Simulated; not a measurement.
**Run report: WSe, geometry relaxation (part 2 of 2)**

The same run, continued: WSe (slab, 4 atoms in the cell); DFT PBEsol, scalar-relativistic, plane waves, PAW, no spin polarisation; cutoff 420 eV, 9×9×1 k-mesh, Gaussian smearing of 0.05 eV. The structure derives from a Materials Project entry. It belongs to a series of runs on one base structure; here: (0 0 1) slab, atoms relaxed.

Geometry of the input (Å; fractional positions):
```
3.2703  0.0000  0.0000
-1.6351  2.8321  0.0000
0.0000  0.0000  31.6612
W  0.0000  0.0000  0.2369
Se 0.3333  0.6667  0.2897
Se 0.3333  0.6667  0.7103
W  0.0000  0.0000  0.7631
```

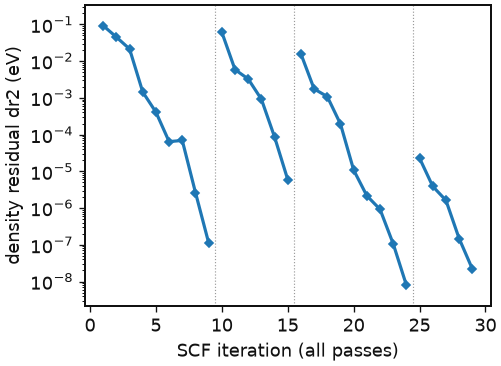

Fig. 1: Convergence of the self-consistent field: density residual dr2 against the SCF iteration. The dotted lines part the SCF passes of the relaxation: geometry steps, rejected trials and re-solves on a re-selected basis. The passes take 9, 6, 9 and 5 iterations.

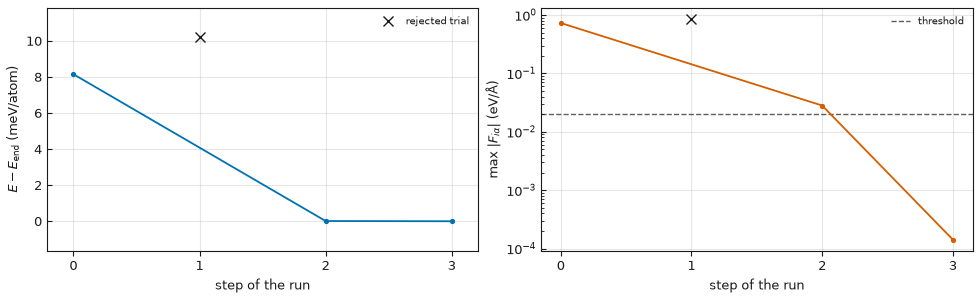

Fig. 2: Progress of the relaxation, step by step (the first geometry is step 0 here and step 1 in the log).

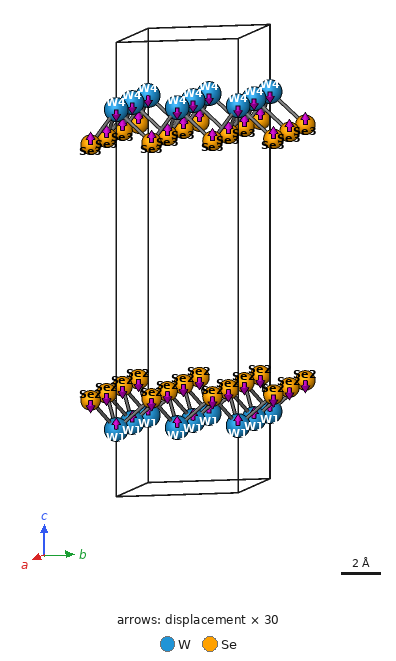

Fig. 3: The starting structure with the displacements as pink arrows, magnified 30 times (ball-and-stick view of the 2 × 2 repeat of the cell, with the vacuum cut short, with bonded neighbours outside it, seen slightly off an axis). After 3 geometry steps the energy has fallen by 8.2 meV per atom. The largest force component goes from 0.73 to 0.00014 eV/Å. The line search rejected the trial step at point 1 (counted from 0) and went back. The largest moves, 0.023 Å, are those of Se2 and Se3. Largest moves by element: Se 0.023 Å, W 0.021 Å. The cell doesn't change. Distances before and after: Se3–W4 2.523 → 2.493 Å. (Atoms are counted from 1 in the order of the input.)

```
WARN: The output density's exchange-correlation potential varies sharply where the density is thin. Do not read a vacuum level from v_tot or v_xc, or from such a field of the output density. On a cell that repeats whose density bears no net charge and no dipole along the vacuum's axis use v_es (v_loc + v_h of the components); under efield.dipole_correction with no amplitude use v_es + v_field, which holds any external_charges[].barrier, or the levels of the report's work_function block, which leave it out; under a non-zero efield.amplitude the vacuum is tilted and has no level; on a cell that repeats and bears such a dipole with no correction it is tilted too, and efield.dipole_correction with no amplitude gives each side of its ramp a level where efield: is served; in a cell that repeats whose density bears a net charge (total_charge, or a fill off its count) it is curved and has none; of a slab under crystal.periodic whose density bears no net charge use v_es, which has a level on each side, short of where the two are joined; of another it falls or rises all the way out and has none; of a slab beside external_charges read slab_vacuum_level instead, which it has where they leave it neutral. The grid or the basis barely resolves most such structure, and the values can differ between equally converged runs; as a rule a tighter scf.convergence.dr2_threshold does not remove it. Where the density itself ripples (under the LDA too) a higher basis.ecutwfc lessens it. The files hold the spikes' plane waves up to the density's cutoff. Files: v_tot_of_output_density and the like, and their columns of v_z.tsv (output.write_potential); v_xc_of_output_density and the like, and their columns of v_comp_z.tsv (output.write_potential_components). Measured: with its Gaussian average of σ = 0.25 Å subtracted twice, the exchange-correlation potential is over 0.1 eV at 1568 of the grid points where the equally averaged density (valence and model cores) is under 1e-3 e/Å³, and 1.41 eV at the most among them, at an averaged density of 7.4e-8 e/Å³. The input density's (outcome.potential() and, of a run that writes arrays, v_tot and v_xc) is over 0.1 eV, so measured, at 1 points of its own thin density, 0.104 eV at the most. See output.write_potential in the manual, Limitations
SCF converged after 5 iterations
Free energy (F): -31357.869880 eV
Harris-Foulkes:  -31357.869880 eV  (|F-HF|=1.06e-8)
Internal energy: -31357.869880 eV  (E = F + TS)
E sigma→0 (E₀):  -31357.869880 eV
Entropy (-TS):   -0.000000 eV (-0.000 meV/atom)
Fermi energy:    0.421790 eV
Dipole field:    D = -0.000001 V/Å  (p = -0.000002 e·Å, saw-weighted, corrected)
Work function:   Φ+ = 4.6898 eV   Φ− = 4.6898 eV
Levels:          The Fermi level and band energies are counted from a zero that moves with the ramp; work functions are not
--- Per-component energies (eV) ---
  E_band       = -1804.348983
  E_kinetic    = 1125.784371
  E_local      = -35709.975751  (includes V_loc(G=0)·N_el)
  E_nonlocal   = -1175.117059
  E_hartree    = 17219.662905
  E_xc         = -729.408128
  E_vxc        = -663.369798  (∫ρ·V_xc dr)
  E_paw        = -20609.004642  (= ΣΔE_a)
  E_vpaw       = 179.016935  (= ΣTr[D̂ρ^β])
  E_aug_tail   = -0.001324  (compensation charges beyond the density's cutoff)
  E_efield     = 0.000000  (sawtooth field / dipole correction)
  E_vefield    = 0.000000  (∫n·V_field dr)
  E_ewald      = 8517.729264
  E_core_change = 2.460485  (= ΣΔE_core)
  E_smearing   = -0.000000  (= −TS)
  E_closure    = -0.000000  (closes the sum)
  Σ components = -31357.869880   (vs F -31357.869880, Δ=0.00e0)
--- Forces (eV/Å), atoms counted from 1 ---
  atom   1  W     -0.00000000    -0.00000000    -0.00005617
  atom   2  Se     0.00000000     0.00000000     0.00014053
  atom   3  Se     0.00000000     0.00000000    -0.00014095
  atom   4  W      0.00000000    -0.00000000     0.00005907
  max |Σ_I F_I| component: 2.49e-6 eV/Å
--- Band table (eV; the first three rows and the last of 12) ---
  k-point 0: bands = ["-73.7611", "-73.7611", "-47.7054", "-47.7054", "-47.7053", "-47.7053", "-47.6407", "-47.6407", "-47.6407", "-47.6407", "-47.6131", "-47.6131", "-38.0536", "-38.0536", "-37.8027", "-37.8027", "-37.8027", "-37.8027", "-14.3049", "-14.3048", "-5.5370", "-5.5370", "-1.6978", "-1.6978", "-1.6977", "-1.6977", "-0.2494", "-0.2493", "-0.1759", "-0.1759", "0.7707", "0.7707", "0.7707", "0.7707", "3.7252", "3.7252"]
  k-point 1: bands = ["-73.7599", "-73.7598", "-47.7053", "-47.7053", "-47.7048", "-47.7048", "-47.6409", "-47.6409", "-47.6408", "-47.6408", "-47.6129", "-47.6128", "-38.0491", "-38.0491", "-37.8294", "-37.8294", "-37.8091", "-37.8091", "-14.1574", "-14.1574", "-5.2756", "-5.2755", "-2.4025", "-2.4025", "-1.6913", "-1.6913", "-0.2454", "-0.2454", "-0.1830", "-0.1830", "0.7673", "0.7673", "0.9294", "0.9295", "3.2789", "3.2798"]
  k-point 2: bands = ["-73.7567", "-73.7567", "-47.7053", "-47.7053", "-47.7033", "-47.7033", "-47.6415", "-47.6414", "-47.6410", "-47.6410", "-47.6122", "-47.6122", "-38.0377", "-38.0377", "-37.8965", "-37.8965", "-37.8252", "-37.8252", "-13.7532", "-13.7532", "-4.6169", "-4.6169", "-3.6642", "-3.6642", "-1.8002", "-1.8002", "-0.5784", "-0.5784", "-0.3216", "-0.3216", "1.0552", "1.0552", "1.1594", "1.1595", "3.4019", "3.4028"]
  k-point 11: bands = ["-73.7492", "-73.7492", "-47.7029", "-47.7029", "-47.7022", "-47.7022", "-47.6425", "-47.6425", "-47.6419", "-47.6419", "-47.6105", "-47.6105", "-38.0083", "-38.0083", "-37.9694", "-37.9694", "-37.9528", "-37.9528", "-12.5078", "-12.5078", "-5.0150", "-5.0150", "-4.5339", "-4.5339", "-2.9754", "-2.9754", "-0.4924", "-0.4924", "-0.2444", "-0.2443", "1.8616", "1.8616", "2.1537", "2.1537", "4.4921", "4.4921"]
--- Relaxed structure (4 steps of the walk, 3 accepted, 0 SCFs on fresh bases) ---
  F+E_penalty+E_count = -31357.86987965 eV   max|allowed force component| = 1.416e-4 eV/Å
  atoms:
    - { symbol: W, position: [2.400335108986312e-19, -3.7007434155248937e-17, 0.2375528128791324] }
    - { symbol: Se, position: [0.33333333333333326, 0.6666666666666665, 0.2889944266761093] }
    - { symbol: Se, position: [0.33333333333333326, 0.6666666666666665, 0.7110055748263325] }
    - { symbol: W, position: [-2.4003404920924865e-19, -3.7007434155248937e-17, 0.7624471856184257] }
```

Trajectory as extended XYZ (Å, eV, eV/Å), 4 frames, from step=1 to step=4:
```
4
Lattice="3.2703 0.0000 0.0000 -1.6351 2.8321 0.0000 0.0000 0.0000 31.6612" Properties=species:S:1:pos:R:3:forces:R:3 step=1 energy=-31357.83726
W     0.0000    0.0000    7.5000    0.0000   0.0000   0.7281
Se    0.0000    1.8881    9.1728    0.0000   0.0000  -0.7283
Se    0.0000    1.8881   22.4884    0.0000   0.0000   0.7283
W     0.0000    0.0000   24.1612    0.0000   0.0000  -0.7281
4
Lattice="3.2703 0.0000 0.0000 -1.6351 2.8321 0.0000 0.0000 0.0000 31.6612" Properties=species:S:1:pos:R:3:forces:R:3 step=2 energy=-31357.82900 accepted=F
W     0.0000    0.0000    7.5447    0.0000   0.0000  -0.8683
Se    0.0000    1.8881    9.1256    0.0000   0.0000   0.8668
Se    0.0000    1.8881   22.5356    0.0000   0.0000  -0.8666
W     0.0000    0.0000   24.1165    0.0000   0.0000   0.8683
4
Lattice="3.2703 0.0000 0.0000 -1.6351 2.8321 0.0000 0.0000 0.0000 31.6612" Properties=species:S:1:pos:R:3:forces:R:3 step=3 energy=-31357.86983
W     0.0000    0.0000    7.5222    0.0000   0.0000  -0.0281
Se    0.0000    1.8881    9.1493    0.0000   0.0000   0.0280
Se    0.0000    1.8881   22.5119    0.0000   0.0000  -0.0281
W     0.0000    0.0000   24.1390    0.0000   0.0000   0.0281
4
Lattice="3.2703 0.0000 0.0000 -1.6351 2.8321 0.0000 0.0000 0.0000 31.6612" Properties=species:S:1:pos:R:3:forces:R:3 step=4 energy=-31357.86988
W     0.0000    0.0000    7.5212    0.0000   0.0000  -0.0001
Se    0.0000    1.8881    9.1499    0.0000   0.0000   0.0001
Se    0.0000    1.8881   22.5113    0.0000   0.0000  -0.0001
W     0.0000    0.0000   24.1400    0.0000   0.0000   0.0001
```

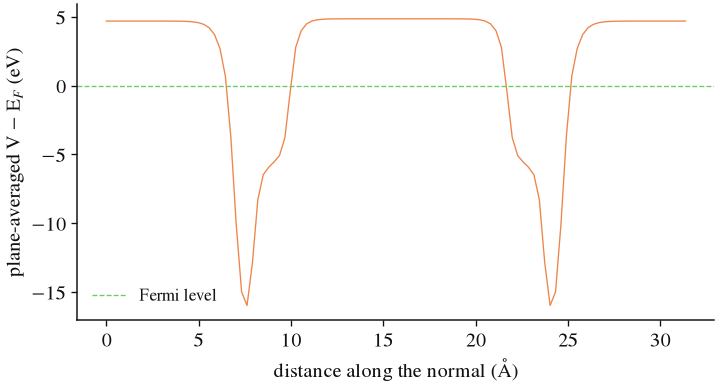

Fig. 4: Plane average of the electrostatic potential energy of an electron across the cell, from the Fermi level. The vacuum level lies 4.69 eV above the Fermi level.

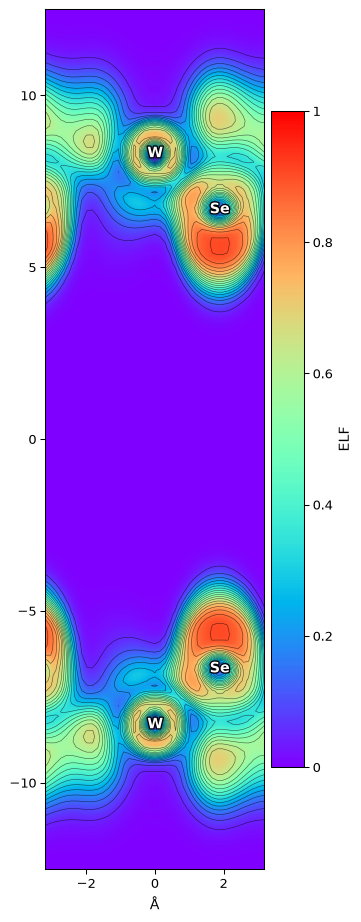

Fig. 5: ELF on the (110) plane of the calculation cell, a cut from vacuum to vacuum. Atoms in the plane: W and Se. W–Se (2.49 Å): the ELF is about 0.50 at the midpoint. The strong features right at W lie inside the PAW spheres (semicore, d or f shells) and say nothing about bonding. The plotted fields are those of the smooth pseudo-waves, so they aren't physical inside the PAW spheres.

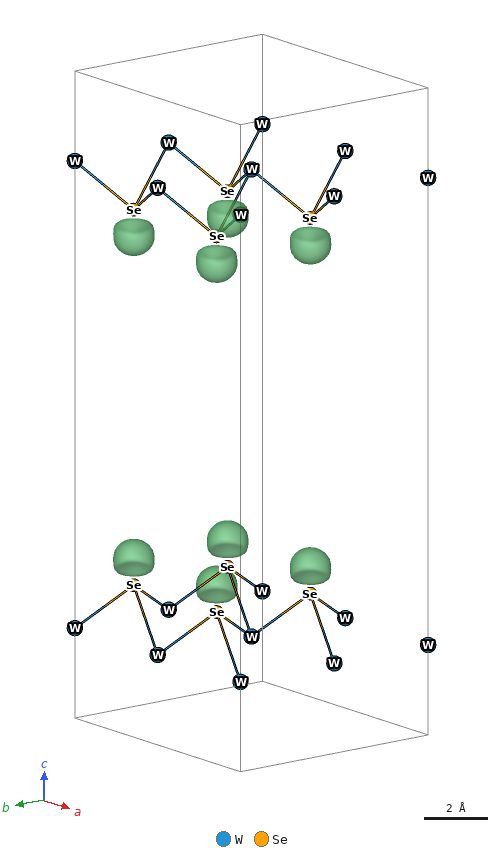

Fig. 6: Isosurface of the electron localisation function at 0.85 (green), seen at an oblique angle. Core shells and regions of very low density are left out. Sticks mark near contacts. Counts are for one cell; the picture repeats the cell along the surface. Profiles from the grid: W–Se (2.49 Å): the ELF is about 0.50 at the midpoint.

Timing: the PBEsol relaxation behind this (4 atoms in its input) needed 46 s on one thread of Intel Xeon Platinum 8259CL (Skylake/Cascade Lake), with a peak memory of 0.57 GiB. Launch command: `dft run input.yaml --threads 1 --pin off --max-ram 2560MiB --backend cpu --events-out ev --progress --plain --runs-dir out`. The host was shared, so the time is rough. The program was a development build.
